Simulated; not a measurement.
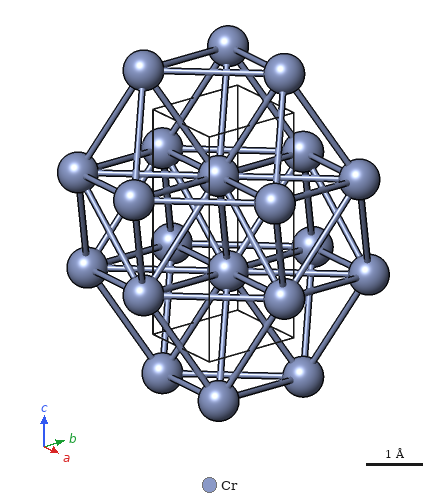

An orthographic ball-and-stick view of the structure, slightly off an axis. The parallelepiped is the conventional unit cell. Atoms outside the box are added where they are bonded to one inside.

The composition is Cr.

**Which known structure type is this?**

Hexagonal close-packed (Mg type).

**Which atoms are bonded to Cr?**

Each Cr has twelve Cr in an anticuboctahedral arrangement at about 2.6 Å.

**Does the bonding give isolated units, chains, sheets or a framework?**

The bonds build a three-dimensional framework.

The initial geometry was a structure as deposited in the Crystallography Open Database. The cell was then strained or its atoms displaced on purpose. It went into a calculation with the program.

At this level of theory the cell isn't at rest (stretched, at -17 GPa), so its distances can differ from those at equilibrium, the more so the softer the solid.

Run time: the run behind this (2 atoms in its input) took 6.2 s on one thread of Arm Neoverse V2, with a peak memory of 0.31 GiB. The host was shared, so the time is rough. The program was a development build.
